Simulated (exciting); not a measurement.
## NiH: 7 runs along one coordinate

System: NiH (Fm-3m, 2 atoms in the cell).
Method: Kohn-Sham DFT of a periodic cell, PBE, all-electron LAPW+lo, shipped species files, spin-polarised (exciting sodium).

The 7 runs differ only in the geometry, by an even scaling of the cell at fixed fractional positions. The structure derives from a Materials Project entry.

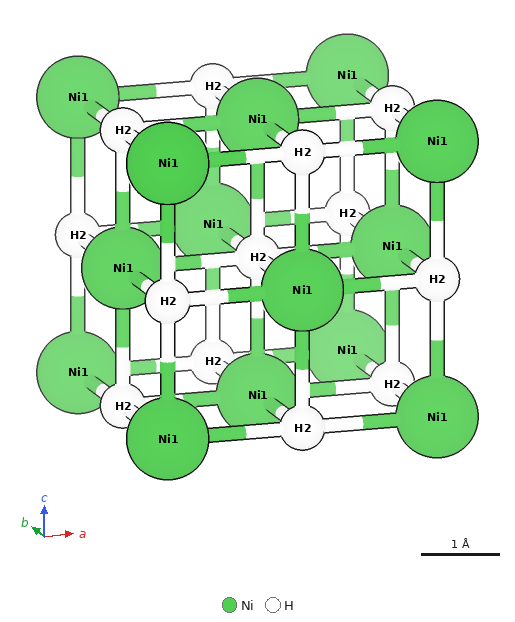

Figure 1. The structure of run 4 (ball-and-stick view of the cell 4 times as large as that of the calculation, set on its symmetry axes, seen slightly off an axis; atoms are numbered from 1 in the order of the input).

**Input of run 4**
```
<input>
  <title>NiH</title>
  <structure speciespath="./" tshift="false">
    <crystal scale="1">
      <basevect>0.000000000000 3.474585087597 3.474585087597</basevect>
      <basevect>3.474585087597 0.000000000000 3.474585087597</basevect>
      <basevect>3.474585087597 3.474585087597 0.000000000000</basevect>
    </crystal>
    <species speciesfile="Ni.xml" rmt="2">
      <atom coord="0.000000000000 0.000000000000 0.000000000000" bfcmt="0 0 -8"/>
    </species>
    <species speciesfile="H.xml" rmt="1.1">
      <atom coord="0.500000000000 0.500000000000 0.500000000000" bfcmt="0 0 0"/>
    </species>
  </structure>
  <groundstate do="fromscratch" ngridk="12 12 12" rgkmax="5" gmaxvr="14" lmaxapw="10" lmaxmat="10" lmaxvr="8" xctype="GGA_PBE" stype="Fermi Dirac" swidth="0.00183747" nempty="24" ValenceRelativity="zora" epsengy="1e-05" epspot="1e-05" maxscl="90" tforce="true" outputlevel="normal">
    <spin reducebf="0.5"/>
  </groundstate>
</input>
```

Command:
```bash
OMP_NUM_THREADS=1 exciting_smp
```

Lattice vectors (Å) and fractional positions of run 4:
```
   0.000000    1.838671    1.838671
   1.838671    0.000000    1.838671
   1.838671    1.838671    0.000000
Ni  0.000000  0.000000  0.000000
H   0.500000  0.500000  0.500000
```

Run 6 has the same physical settings and fractional positions; its lattice vectors (Å) are:
```
   0.000000    1.862867    1.862867
   1.862867    0.000000    1.862867
   1.862867    1.862867    0.000000
```

**Results, with one run withheld**

```csv
run,volume per atom (Å³),"free energy per atom, from the lowest run given (meV)"
1,5.843,45.50
2,5.967,27.92
3,6.092,15.14
4,6.216,6.04
5,6.340,1.17
6,6.465,?
7,6.589,0.00
```

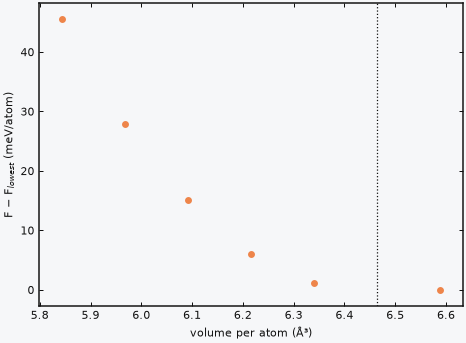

Figure 2. Free energy per atom of the runs given; the dotted line marks run 6.

Estimate the energy of run 6 from the others.

A cubic polynomial in V^(−2/3) (the Birch–Murnaghan form), fitted to the 6 runs given, misses them by at most 0.19 meV per atom. With x = V^(−2/3) − 0.29738 Å⁻², it reads F = 9.273 + 2097.7 x + 1.1053e+05 x² + 2.6469e+05 x³ (meV per atom). At run 6 it gives −0.88 meV per atom, and the run itself gives −0.96. The fit has its minimum at 6.486 Å³ per atom, where V d²F/dV² gives 186 GPa: the bulk modulus at this level, since symmetry fixes the shape and the positions.

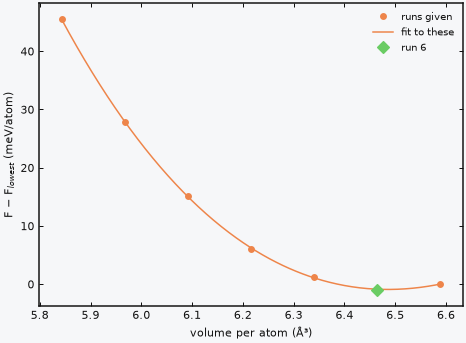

Figure 3. The fit and the withheld run.

**Some lines of the output (run 6)**
```
[...]
 Total energy                               :     -1521.42293097
 Fermi energy                               :         0.32699142
 DOS at Fermi energy (states/Ha/cell)       :        22.78668160
 Absolute change in total energy   (target) :  0.170685E-04  ( 0.100000E-04)
 Total energy                               :     -1521.42293920
 Fermi energy                               :         0.32699136
 DOS at Fermi energy (states/Ha/cell)       :        22.78666431
 Absolute change in total energy   (target) :  0.823883E-05  ( 0.100000E-04)
 Total energy                               :     -1521.42294383
 Fermi energy                               :         0.32699135
 DOS at Fermi energy (states/Ha/cell)       :        22.78667262
 Absolute change in total energy   (target) :  0.462605E-05  ( 0.100000E-04)
 Total energy                               :     -1521.42294051
 DOS at Fermi energy (states/Ha/cell)       :        22.78666704
```

Notes: Points of doubt noted for this run: forces with spin.

Wall-clock times with 2 atoms in the input: PBE equation of state (6 runs), 2.5 to 4.5 min each; PBE single point, 3.8 min. They ran on one thread of Arm Neoverse V1. This isn't a like-for-like benchmark. The hosts were shared with other jobs, which can slow a run.
